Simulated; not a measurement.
System: CaNiN.

Space group P4_2/mmc; spin-polarised. Net moment 0.5 μB in the 6-atom cell of the calculation; other magnetic orders weren't tried.

```
Ca Ni N
1.0
     3.58090    0.00000    0.00000
     0.00000    3.58090    0.00000
     0.00000    0.00000    7.00960
Ca Ni N
2 2 2
Direct
  0.00000 0.00000 0.25000
  0.00000 0.00000 0.75000
  0.50000 0.50000 0.00000
  0.50000 0.50000 0.50000
  0.00000 0.50000 0.00000
  0.50000 0.00000 0.50000
```

These are results of DFT PBE, scalar-relativistic, plane waves, PAW, not measurements.

### Which states lie at the band edges, or at the Fermi level if it is a metal?

The calculation finds no gap at the Fermi level (semilocal functionals can close small gaps).
The states at the Fermi level: Ni 3d (60 %) and N 2p (40 %) by Löwdin projection on a minimal orbital set; in space Ni about 65 %, N about 30 % and Ca about 10 %.

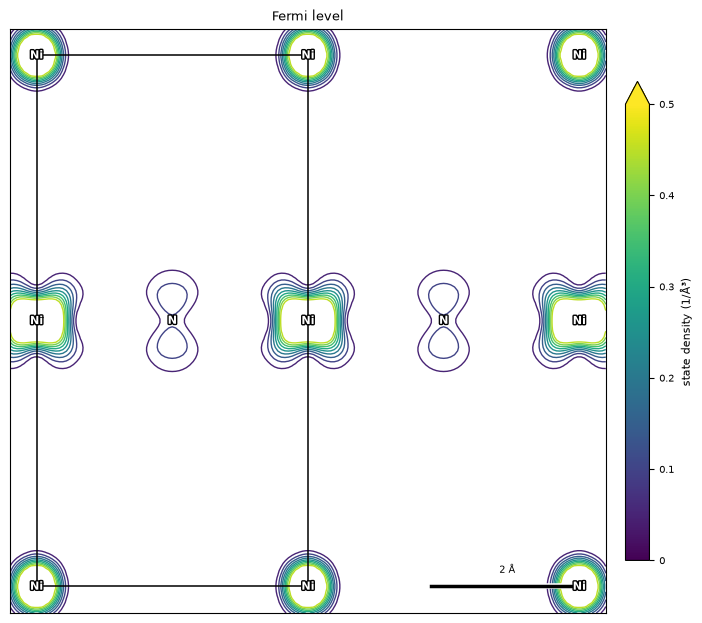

Computed densities of these states (window −0.25 to +0.25 eV about the Fermi level) on the (100) plane of the conventional cell.

Core electrons are frozen (PAW), so the fields are smoothed inside the atomic spheres.

Time and hardware: of two timed runs behind this (inputs of 6 atoms), the shorter needed 18 s of wall time and the longer 65 s, on 2 threads of Arm Neoverse N1. Launch command: `dft run input.yaml --threads 2 --pin off --max-ram 4096MiB --backend cpu --events-out ev --progress --plain --runs-dir out`. The hosts were shared, and the program was a development build.
